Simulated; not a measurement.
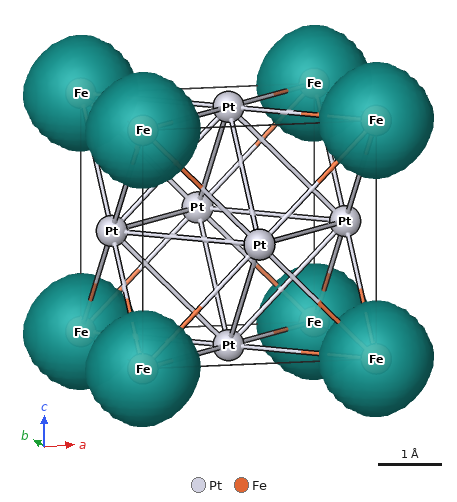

The picture shows: FePt$_{3}$. Isosurface of the magnetisation density (up minus down) at +0.15 e/Å³ (teal), seen slightly off an axis. Sticks mark near contacts.

Space group Pm-3m; spin-polarised.

These are results of an electronic-structure code, Kohn-Sham DFT of a periodic cell, PBEsol with D4, built-in PAW, not measurements.

Describe the spin distribution.

The largest spin moments sit on Fe: +3.2 μB in one cell of 4 atoms, with smaller moments on other sites: Pt (up to +0.35 μB): parallel moments (a ferromagnetic arrangement) in this solution. The cell of the calculation (4 atoms) carries 4.2 μB of net spin moment.

Time and hardware: the PBEsol+D4 cell relaxation behind this took 8 s of wall time on 2 threads of AMD EPYC 9R45 (Zen 5). Shared host; development build.
